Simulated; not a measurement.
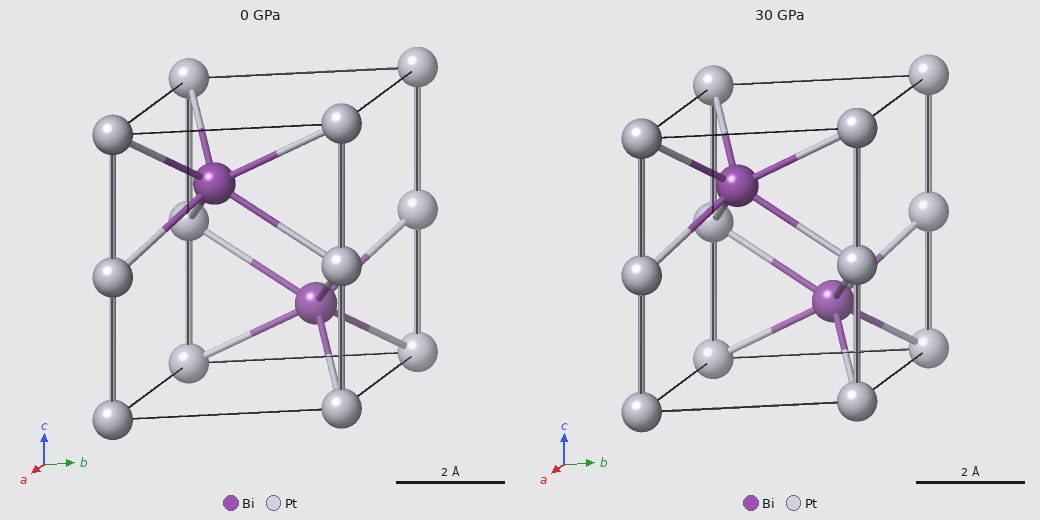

BiPt, nickel arsenide (NiAs) type, space group P6₃/mmc (No. 194), relaxed (cell and atoms) under a series of hydrostatic pressures; the conventional cell is drawn at the lowest and the highest, to one scale (sticks follow a distance rule). The start was a structure as deposited in the Crystallography Open Database.

Alike in all runs: unnamed code; functional PBEsol; potentials built-in PAW; cutoff 420 eV; k mesh 7 × 7 × 5 on the run's cell of 4 atoms; occupations fermi-dirac, width 0.05 eV; no spin polarisation; no spin-orbit coupling.

| pressure (GPa) | volume (Å³/atom) | a (Å) | c (Å) |
| --- | --- | --- | --- |
| 0.0 | 22.591 | 4.354 | 5.505 |
| 2.0 | 22.241 | 4.328 | 5.483 |
| 5.0 | ? | ? | ? |
| 10.0 | 21.103 | 4.244 | 5.411 |
| 20.0 | 20.040 | 4.164 | 5.339 |
| 30.0 | 19.213 | 4.098 | 5.283 |

Q: What equation of state do the given rows imply, and what volume does it predict for the missing row?

A: The fit gives V0 = 22.59 Å³/atom, B0 = 124 GPa and B0′ = 5.0, which puts the volume at 5.0 GPa at 21.77 Å³/atom. The run gave volume 21.771 Å³/atom; a 4.294 Å; c 5.454 Å.

Q: Which axis yields most up to 30 GPa?

A: The a axis: a −5.9 %, c −4.0 %, against −15.0 % in volume.

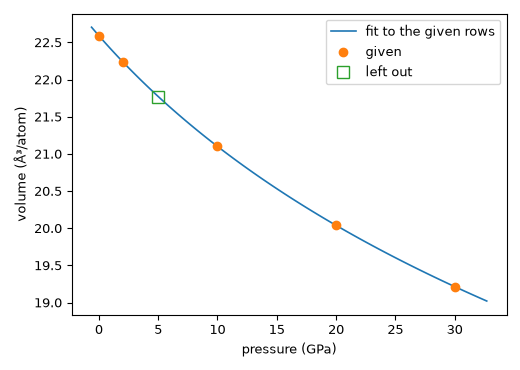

Volume against pressure, with the fit. The structure was kept in its own symmetry, so a change to another phase within this range wouldn't be seen.

Caveat: the plane-wave basis is chosen anew once the cell has moved, so the energies of steps on either side of that aren't comparable; spin-orbit coupling is left out, which matters for Bi and Pt, in volumes and forces too.

Run times: 6 timed runs behind this (PBEsol cell relaxation; inputs of 4 atoms) took 18 to 27 s of wall time each (median 21 s), on one thread of Intel Xeon at 2.3 GHz. Launch command: `dft run input.yaml --threads 1 --pin off --max-ram 3584MiB --backend cpu --events-out ev --progress --plain --runs-dir out`. The hosts were shared, and the program was a development build.
